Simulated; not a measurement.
Consider this structure.

```yaml
crystal:
  lattice:
    - [4.35223, 0.00000, 0.00000]
    - [-2.17612, 3.76914, 0.00000]
    - [0.00000, 0.00000, 11.21910]
  atoms:
    - { symbol: Sb, position: [0.33333, 0.66667, 0.90141] }
    - { symbol: Sb, position: [0.00000, 0.00000, 0.76525] }
    - { symbol: Sb, position: [0.00000, 0.00000, 0.23475] }
    - { symbol: Sb, position: [0.66667, 0.33333, 0.09859] }
    - { symbol: Sb, position: [0.66667, 0.33333, 0.56808] }
    - { symbol: Sb, position: [0.33333, 0.66667, 0.43192] }
```

What would you see if this were drawn?

The element is antimony. It is rhombohedral (trigonal R), space group R-3m (No. 166). The structure is of the kind named α-arsenic (A7) type. The cell holds six atoms.

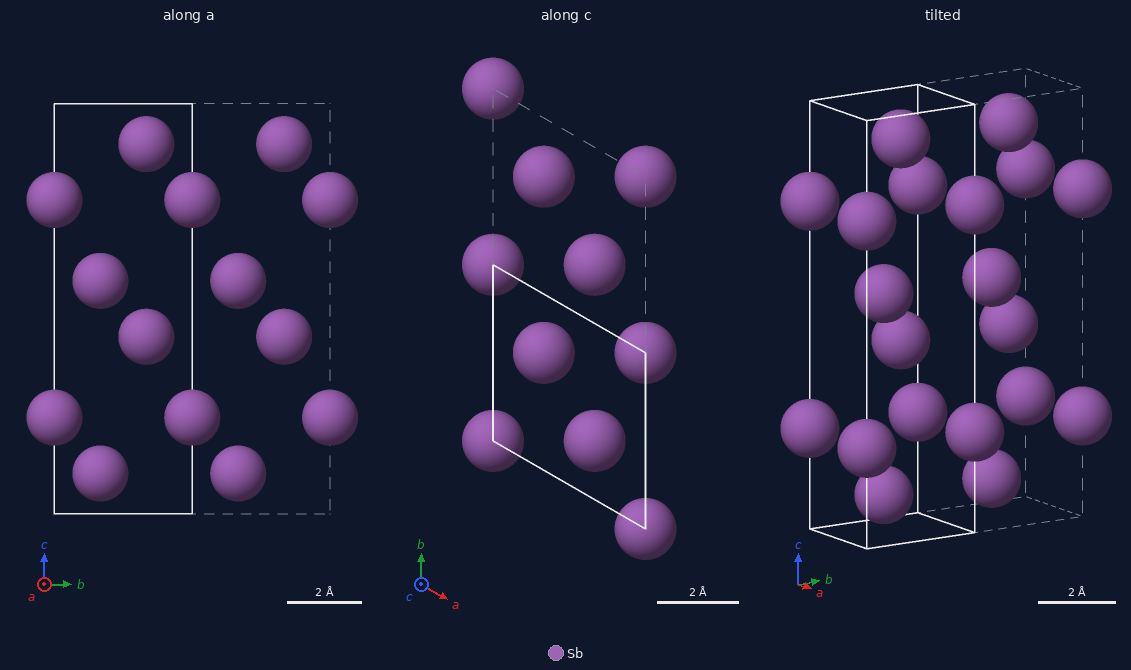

The crystal in a spheres-only representation, seen along the a axis, along the c axis and slightly off an axis. Solid lines give the conventional unit cell, repeated here 1×2×1 times.

The initial geometry was a structure based on an entry of the Crystallography Open Database. It was relaxed at fixed volume with DFT PBE+D3(BJ), scalar-relativistic, plane waves, PAW.

Timing: the PBE+D3(BJ) fixed-volume relaxation behind this (2 atoms in its input) took 40 s on one thread of Arm Neoverse V2, with a peak memory of 0.47 GiB. Launch command: `dft run input.yaml --threads 1 --pin off --max-ram 2560MiB --backend cpu --events-out ev --progress --plain --runs-dir out`. The host was shared, so the time is rough. The program was a development build.
